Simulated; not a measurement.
System: GaSb.

The calculation's input:

```
crystal:
  lattice:
    - [-1.5656635065, 2.5298994547, 3.0270961121]
    - [1.5656635065, -2.5298994547, 3.0270961121]
    - [1.5656635065, 2.5298994547, -3.0270961121]
  atoms:
    - { symbol: Ga, position: [0.0, 0.0, 0.0] }
    - { symbol: Sb, position: [0.5, 0.5, 0.0] }
basis:
  ecutwfc: 420
kpoints:
  mp_grid: { grid: [16, 16, 16] }
hamiltonian:
  xc: pbe
  pseudopotentials: { kind: paw, paw: { folder: soft_1 } }
scf:
  occupations: { method: gaussian, width: 0.15 }
output:
  forces: true
  stress: true
  eigenvalues: true
  write_density: true
  write_potential: true
  elf: true
  volumetric_format: npy
```

Command:

```sh
dft run input.yaml --threads 2 --pin off --max-ram 4096MiB --backend cpu --events-out ev --progress --plain --runs-dir out
```

Below, planes, directions and counts refer to the conventional cell (a = 3.13 Å, b = 5.06 Å, c = 6.05 Å, α = 90.00°, β = 90.00°, γ = 90.00°).

Space group Immm; a point of a scan over the structure, not its minimum; a structure from a database of computed crystals, not necessarily the ambient phase; changed on purpose from its base cell (strain +e along x and -e along y +0.0000, strain +e along z and -e/2 along x and y +0.0500); PAW files of the earlier set (soft_1).

The calculation used DFT PBE, scalar-relativistic, plane waves, PAW.

Predict the valence pseudo-density and electron localisation function between the atoms.

Answer. Ga–Sb (2.98 Å): the density is about 0.23 e/Å³ at the midpoint; the ELF is about 0.45 at the midpoint (no shared electron pair shows on this line).
Ga–Sb (3.03 Å): ρ at the midpoint is about 0.23 e/Å³; the ELF peaks at about 0.60 between the atoms.

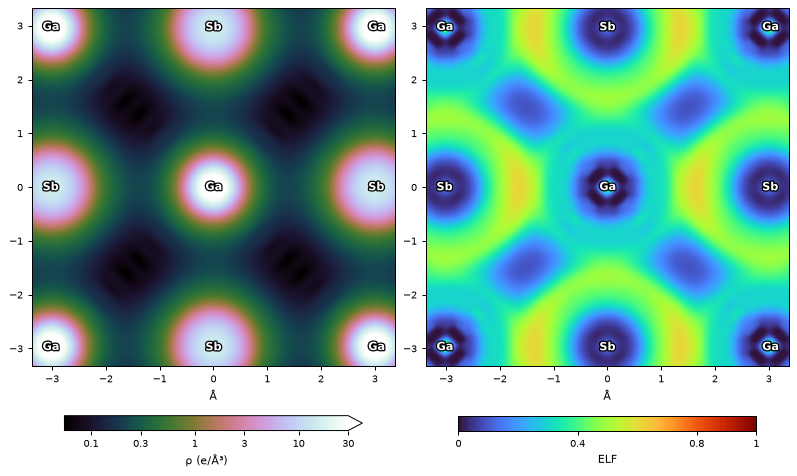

Computed valence pseudo-density and electron localisation function on the (110) plane of the conventional cell, in this order. 

In a PAW calculation such maps are meaningful between the atoms, not at the nuclei.

Run time: a run of the PBE single point behind this (2 atoms in its input) needed 16 s of wall time on 2 threads of Intel Xeon Platinum 8488C (Sapphire Rapids), with a peak memory of 0.73 GiB. The host was shared with other jobs. The program was a development build.
